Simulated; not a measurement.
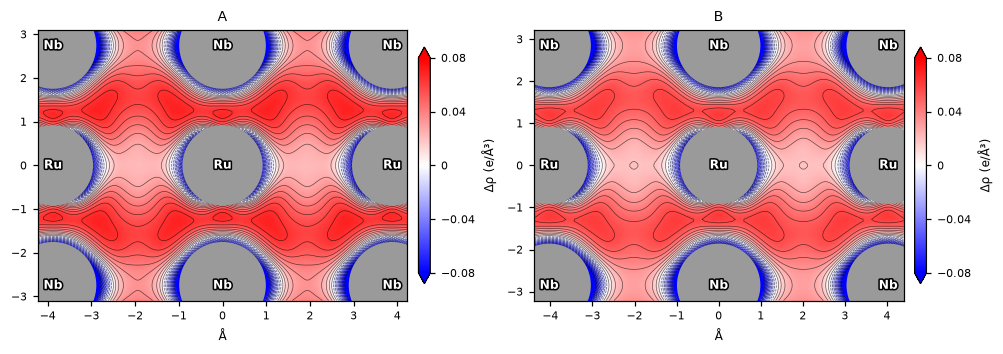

NbRu3: deformation density on the (110) plane of the conventional cell at two volumes, with the same fractional coordinates and one colour scale. Grey discs cover the cores.

Space group Pm-3m.

These are results of DFT PBE, scalar-relativistic, plane waves, PAW, not measurements.

How do the two volumes compare, and how does the bonding charge respond?

B is the larger cell: B has 112 % of the volume of A.
- From A to B, Nb–Ru goes from 2.74 to 2.85 Å, and Δρ at its midpoint from +0.06 to +0.05 e/Å³.
- The pressure is 3 GPa in A and −22 GPa in B.
- The rearranged charge is 0.38 e an atom in A and 0.39 e in B.

Time and hardware: of two timed runs behind this (inputs of 4 atoms), the shorter needed 37 s of wall time and the longer 38 s, on one thread of Arm Neoverse N1. The hosts were shared, and the program was a development build.
